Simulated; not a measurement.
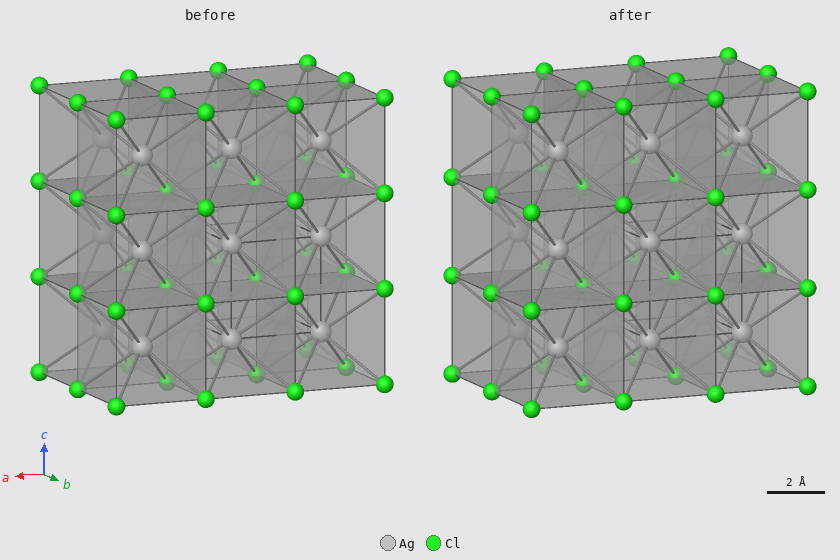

Left: a symmetric starting cell of AgCl. Right: the same structure after one change, at the same scale. The picture is a polyhedral view of the cell of the calculation, repeated 2 × 1 × 2 with one cell outlined, seen from a free direction.

All numbers below come from DFT PBE, scalar-relativistic, plane waves, PAW. (plane-wave cutoff 420 eV; k-point mesh 10 × 10 × 10; occupations gaussian; smearing width 0.05 eV; no spin polarisation)

> What was changed?

All lengths are scaled by +2.9 % (volume +9.0 %), the atoms keeping their fractional coordinates. No relaxation follows. The starting cell wasn't computed here and needn't be at equilibrium, so the pressure needn't be due to the change alone.

> And its effect?

Some distances before and after: Ag–Cl 2.974 → 3.060 Å. The space group stays Pm-3m (No. 221). The pressure is −3.3 GPa (not all of it need come from the change, since the unchanged cell can be under pressure at this level too). All forces vanish by symmetry.

Timing: the PBE single point behind this (2 atoms in its input) needed 1.6 s of wall time on one thread (processor not recorded). The program was a development build.
